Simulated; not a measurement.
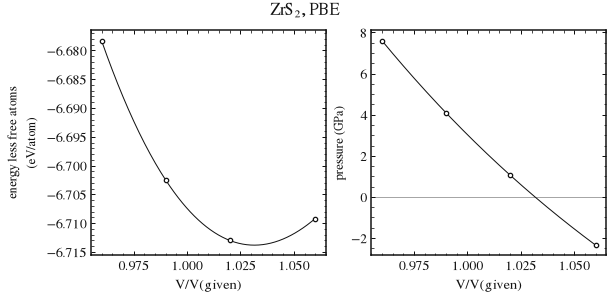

The plot gives the computed energy less free atoms and pressure against V/V(given) for ZrS₂, space group P-3m1 (No. 164).

Cell as given: a = 3.630 Å, b = 3.630 Å, c = 5.850 Å, α = 90.00°, β = 90.00°, γ = 120.00°; 3 atoms.

Calculation: periodic Kohn-Sham DFT of a crystal at fixed atoms, scaled to the stated factor times the given cell; pressure positive in compression, energy less spherical unpolarised free atoms. Level: PBE.

```
           setting              value
            method  all-electron LAPW
        relativity             scalar
            k mesh            10×10×5
       occupations        Fermi–Dirac
    smearing width            0.01 eV
basis error target       1 (meV/atom)
           nucleus           Gaussian
```

V(given) is 22.25 Å³/atom.

Question: At which V/V(given) is the energy less free atoms least?

Answer: The lowest computed point is at V/V(given) 1.02 (−6.7130 eV/atom).

Question: Read off the course of the pressure.

Answer: It falls from 7.603 GPa at V/V(given) 0.96 to −2.346 GPa at 1.06, and changes sign near 1.03.

Keep in mind: the atomic fractions, and in a volume scan the shape, are frozen while scaling, which makes layered, chain and framework solids too stiff.

Run times: 4 timed runs behind this (inputs of 3 atoms) took 16 to 18 s of wall time each, on one thread of Intel Xeon 6975P-C (Granite Rapids). Launch command: `dft run input.yaml --threads 1 --pin off --max-ram 4096MiB --backend cpu --events-out ev --progress --plain --runs-dir out`. The hosts were shared with other jobs. The program was a development build.
